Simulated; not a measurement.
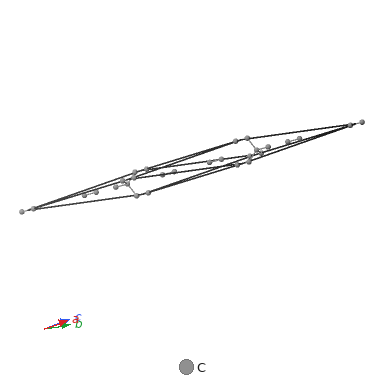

System: C, space group R-3m (No. 166). The picture shows the cell.

Structure:
```
CELL_PARAMETERS angstrom
1.26059 0.72780 14.49111
-1.26059 0.72780 14.49111
0.00000 -1.45560 14.49111
ATOMIC_POSITIONS crystal
C 0.01778 0.01778 0.01778
C 0.98222 0.98222 0.98222
C 0.17260 0.17260 0.17260
C 0.82740 0.82740 0.82740
C 0.20815 0.20815 0.20815
C 0.79185 0.79185 0.79185
C 0.26813 0.26813 0.26813
C 0.73187 0.73187 0.73187
C 0.30368 0.30368 0.30368
C 0.69632 0.69632 0.69632
C 0.41047 0.41047 0.41047
C 0.58953 0.58953 0.58953
C 0.44658 0.44658 0.44658
C 0.55342 0.55342 0.55342
```

Computed with an electronic-structure code: one atom of a crystal moved along a line, all else fixed, by plane-wave density functional theory with PAW datasets, free energies less that of the undisturbed cell; scalar-relativistic. Level: PBE, no spin polarisation.

```json
{"setting": "wave cutoff", "value": "420 eV"}
{"setting": "k mesh", "value": "12×12×12"}
{"setting": "occupations", "value": "Gaussian"}
{"setting": "smearing width", "value": "0.05 eV"}
{"setting": "k shift", "value": "(0, 0, 0) (mesh steps)"}
{"setting": "start", "value": "relaxed"}
{"setting": "moved atom", "value": "7"}
{"setting": "direction", "value": "(0, 0, 1) (Cartesian unit vector)"}
```

What does the calculation give for the energy change against displacement? The displacement takes the values −0.6, −0.4, −0.2, 0.0, 0.1, 0.2, 0.3, 0.4, 0.5, 0.6 Å.

The energy rises on both sides of the starting structure, which is therefore the lowest of these points. The energy change is 5.5 eV/cell at displacement −0.6 Å and 17.5 eV/cell at 0.6 Å; the lowest computed point is at displacement 0.0 Å (0.0 eV/cell). The harmonic force constant k (E = k x²/2 near the start) is 48.3 eV/Å².

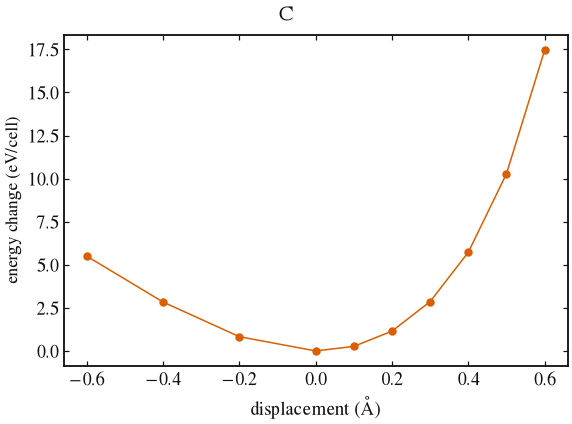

Limits of the calculation: atoms far too close at some points of the scan.

Time and hardware: 10 of the runs behind this (PBE single point; inputs of 14 atoms) took 25 to 46 s of wall time each (median 27 s), on 4 threads of Intel Xeon at 2.5 GHz (Skylake/Cascade Lake). Launch command: `dft run input.yaml --threads 4 --pin off --max-ram 9216MiB --backend cpu --events-out ev --progress --plain --runs-dir out`. The hosts were shared with other jobs. The program was a development build.
